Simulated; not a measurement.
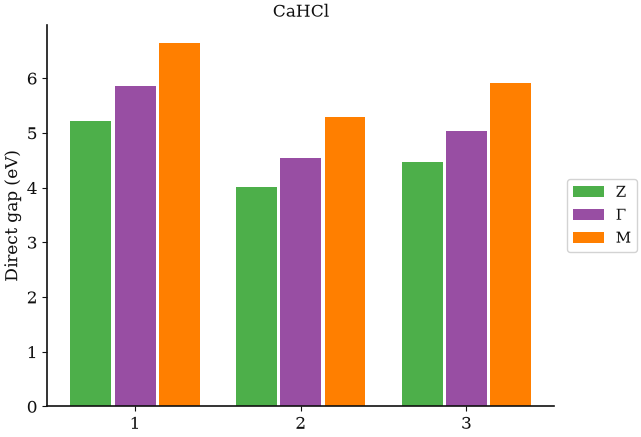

Direct gap at each named k point, by several methods on one cell of CaHCl, space group P4/nmm (No. 129), 6 atoms in the cell, relaxed with r2SCAN+rVV10, then under +3.89 % epitaxial xy strain; a = 3.947 Å, c = 6.521 Å (tetragonal axes). All runs are without spin-orbit coupling and carry no moments. Points keep the names that they have in the unstrained cell. The names follow the standardised cell of this lattice; in reduced coordinates of the cell that was run, Z is (0, 0, 0.5) and M is (0.5, 0.5, 0). In some of the methods the smallest gap is indirect or lies off these points.

Q: Which column is which method? They are r2SCAN, PBE and HSE06.

A: 1 is HSE06; 2 is PBE; 3 is r2SCAN.

```csv
method,program,Z (eV),Γ (eV),M (eV)
PBE,unnamed code,4.01,4.55,5.30
r2SCAN,unnamed code,4.47,5.04,5.92
HSE06,unnamed code,5.21,5.85,6.64
```

Q: Does HSE06 open these direct gaps by one amount over PBE?

A: The shifts are +1.20 eV at Z, +1.30 eV at Γ and +1.34 eV at M, and at points that aren't plotted +1.49 eV (X), +1.54 eV (R) and +1.41 eV (A): over the named points that both runs hold, a spread of 0.34 eV on a mean of 1.38 eV, so one shift describes them only roughly.

Settings. PBE: built-in PAW set, 6×6×4 k mesh, 420 eV cutoff, Fermi-Dirac smearing of 0.02 eV. r2SCAN: built-in PAW set, 6×6×4 k mesh, 500 eV cutoff, fixed occupations. HSE06: built-in PAW set, 4×4×2 k mesh, 420 eV cutoff, fixed occupations.

LDA, GGA and most meta-GGA functionals understate gaps. r2SCAN and HSE06: the PAW data sets were made with another functional. HSE06: the k mesh is coarse, so the values aren't converged, least of all with exact exchange. Over all k points computed the smallest gap is 3.97 eV in PBE, from the valence top at (−0.125, 0.125, −0.5) in reduced coordinates to the conduction bottom at Z. The names follow the standardised cell of this lattice; in reduced coordinates of the cell that was run, X is (0, 0.5, 0), R is (0, 0.5, 0.5) and A is (0.5, 0.5, 0.5).

Wall-clock times with 6 atoms in the input: PBE single point, 1.7 s; r2SCAN single point, 4.1 s; HSE06 single point, 28 s. They ran on 4 threads of Arm Neoverse V1. Launch command: `dft run input.yaml --threads 4 --pin off --max-ram 4608MiB --backend cpu --events-out ev --progress --plain --runs-dir out`. The times give a sense of scale, and aren't a controlled comparison. The hosts were shared, and the program was a development build.
